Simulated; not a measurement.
**TiSi: 7 runs along one coordinate**

System: TiSi (2 atoms in the cell).
Method: DFT r2SCAN, scalar-relativistic, plane waves, PAW, no spin polarisation.

The 7 runs differ only in the geometry, by a strain of the cell at fixed fractional positions. Against run 4, the strain is εxx = −0.01 η, εxz = η and εzz = −0.01 η. The structure derives from a Materials Project entry.

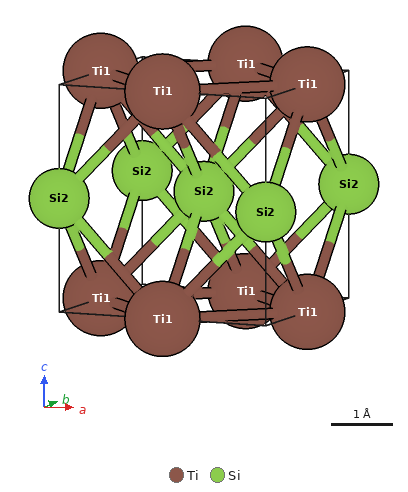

Figure 1. The structure of run 4 (ball-and-stick view of the cell 2 times as large as that of the calculation, set on its symmetry axes, seen slightly off an axis; atoms are numbered from 1 in the order of the input). An atom can appear more than once, as a periodic image.

### Input of run 4
```yaml
crystal:
  lattice:
    - [1.816178, -2.117624, 0.022702225]
    - [1.816178, 2.117624, 0.022702225]
    - [0.047549175, 0.0, 3.803934]
  atoms:
    - { symbol: Ti, position: [0.5, 0.5, 0.0] }
    - { symbol: Si, position: [0.0, 0.0, 0.5] }
basis:
  ecutwfc: 500
kpoints:
  mp_grid: { grid: [18, 18, 12] }
hamiltonian:
  xc: r2scan
scf:
  occupations: { method: gaussian, width: 0.15 }
output:
  forces: true
  stress: true
  eigenvalues: true
```

Command:
```bash
dft run input.yaml --threads 1 --pin off --max-ram 2560MiB --backend cpu --events-out ev --progress --plain --runs-dir out
```

Lattice vectors (Å) and fractional positions of run 4:
```
   1.816178   -2.117624    0.022702
   1.816178    2.117624    0.022702
   0.047549    0.000000    3.803934
Ti  0.500000  0.500000 -0.000000
Si -0.000000 -0.000000  0.500000
```

Run 5 differs from it as follows:
```diff
-    - [1.816178, -2.117624, 0.022702225]
-    - [1.816178, 2.117624, 0.022702225]
-    - [0.047549175, 0.0, 3.803934]
+    - [1.816178, -2.117624, 0.0567555625]
+    - [1.816178, 2.117624, 0.0567555625]
+    - [0.1188729375, 0.0, 3.803934]
```

### Results, with one run withheld

| run | strain parameter η (%) | free energy per atom, from the lowest run given (meV) | pressure (GPa) |
| --- | --- | --- | --- |
| 1 | −6.2510 | 70.63 | 0.94 |
| 2 | −3.7506 | 16.70 | −1.16 |
| 3 | −0.6251 | 0.00 | −1.82 |
| 4 | 0.0000 | 3.34 | −1.69 |
| 5 | 1.8753 | ? | ? |
| 6 | 2.5004 | 39.07 | −0.29 |
| 7 | 3.1255 | 53.69 | 0.28 |

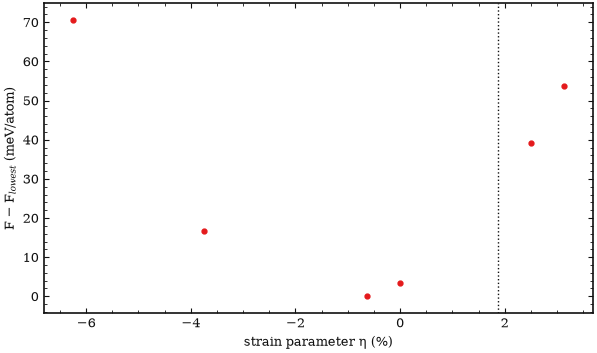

Figure 2. Free energy per atom of the runs given; the dotted line marks run 5.

Fit the runs given and predict run 5.

A cubic polynomial in the coordinate, fitted to the 6 runs given, misses them by at most 0.06 meV per atom. With x = η + 0.8335, it reads F = −0.65895 + 2.4116 x + 2.8633 x² − 0.0019639 x³ (meV per atom). At run 5 it gives 26.84 meV per atom, and the run itself gives 26.75. The fit has its minimum at η = −1.2544 %.

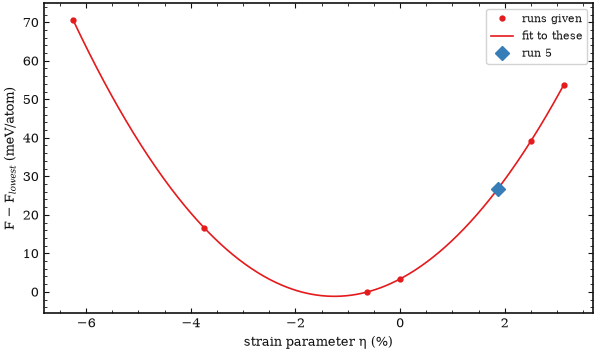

Figure 3. The fit and the withheld run.

### Output, shortened to warnings, some set-up lines, iterations and results (run 5)
```
Basis set: ecut = 500 eV, 727 PW (Γ), exchange–correlation on 96×96×120 points (64 copies of the dense FFT grid, shifted against one another)
Symmetry: 4 space group operations
k-points: 1037 of 3888
Initial density: superposition of atomic densities (neutral atoms: chi_scale 0, normalization atom), corrected by the library's trained network
[...]
SCF iter   1: F=—  HF=-3144.417001 eV  |F-HF|=—  |Δ(HF+E_count)|=         —  Δρ=1.34e-2  dr2=4.97e-2  dr2_τ=2.22e-2  ethr=1.77e-3  ⟨swp⟩=5.0  Hψ=69416  notcnv=0
SCF iter   2: F=—  HF=-3144.455988 eV  |F-HF|=—  |Δ(HF+E_count)|=   3.90e-2  Δρ=4.25e-3  dr2=3.29e-3  dr2_τ=7.43e-4  ethr=3.11e-4  ⟨swp⟩=2.8  Hψ=31965  notcnv=0  defer=1
SCF iter   3: F=—  HF=-3144.456605 eV  |F-HF|=—  |Δ(HF+E_count)|=   6.17e-4  Δρ=1.94e-3  dr2=6.39e-4  dr2_τ=4.49e-5  ethr=2.06e-5  ⟨swp⟩=2.1  Hψ=17130  notcnv=0  defer=1
SCF iter   4: F=—  HF=-3144.457006 eV  |F-HF|=—  |Δ(HF+E_count)|=   4.02e-4  Δρ=7.49e-4  dr2=2.51e-4  dr2_τ=1.26e-5  ethr=4.00e-6  ⟨swp⟩=2.7  Hψ=19906  notcnv=0  defer=1
SCF iter   5: F=—  HF=-3144.456976 eV  |F-HF|=—  |Δ(HF+E_count)|=   3.05e-5  Δρ=1.24e-4  dr2=1.77e-6  dr2_τ=2.15e-7  ethr=1.57e-6  ⟨swp⟩=2.1  Hψ=15212  notcnv=0  defer=1
SCF iter   6: F=—  HF=-3144.456978 eV  |F-HF|=—  |Δ(HF+E_count)|=   2.39e-6  Δρ=1.55e-5  dr2=4.00e-8  dr2_τ=2.27e-9  ethr=6.25e-10  ⟨swp⟩=2.9  Hψ=49787  notcnv=0
SCF iter   7: F=-3144.456978 eV  HF=-3144.456978 eV  |F-HF|=1.25e-9  |Δ(HF+E_count)|=   7.19e-9  Δρ=3.49e-6  dr2=1.50e-9  dr2_τ=5.44e-11  ethr=2.50e-10  ⟨swp⟩=2.0  Hψ=39643  …
SCF 1 converged in 7 iterations: F = -3144.456978 eV  dr2 = 1.50e-9
SCF converged after 7 iterations
Free energy (F): -3144.456978 eV
Harris-Foulkes:  -3144.456978 eV  (|F-HF|=1.25e-9)
Internal energy: -3144.445224 eV  (E = F + TS)
E sigma→0 (E₀):  -3144.451101 eV
Entropy (-TS):   -0.011754 eV (-5.877 meV/atom)
Fermi energy:    13.419810 eV
--- Per-component energies (eV) ---
  E_band       = -142.524597
  E_kinetic    = 317.114046
  E_local      = -955.452480  (includes V_loc(G=0)·N_el)
  E_nonlocal   = 32.330857
  E_hartree    = 410.752669
  E_xc         = -146.412080
  E_vxc        = -185.771638  (∫ρ·V_xc dr)
  E_paw        = -1576.769708  (= ΣΔE_a)
  E_vpaw       = -183.592158  (= ΣTr[D̂ρ^β])
  E_aug_tail   = 0.000105  (compensation charges beyond the density's cutoff)
  E_vtau       = 11.341060  (kinetic-family band-sum trace: ∫τ·v_τ [+ j·A + Jᵃ·Aᵃ] dr)
  E_ewald      = -1225.678743
  E_core_change = -0.329890  (= ΣΔE_core)
  E_smearing   = -0.011754  (= −TS)
  E_closure    = 0.000000  (closes the sum)
  Σ components = -3144.456978   (vs F -3144.456978, Δ=0.00e0)
--- Forces (eV/Å), atoms counted from 1 ---
  atom   1  Ti     0.00000000     0.00000000     0.00000000
  atom   2  Si     0.00000000     0.00000000     0.00000000
  max |Σ_I F_I| component: 0.00e0 eV/Å
--- Stress (GPa, compression-positive) ---
        0.171876       0.000000      -9.793559
        0.000000      -2.406486       0.000000
       -9.793563       0.000000      -0.070359
  P = ⅓ Tr σ = -0.7683 GPa (-7.683 kbar)
```

Run times: 7 timed runs behind this (r2SCAN single point; inputs of 2 atoms) needed 56 to 67 s of wall time each (median 60 s), on one thread of Intel Xeon Platinum 8259CL (Skylake/Cascade Lake). The hosts were shared, and the program was a development build.
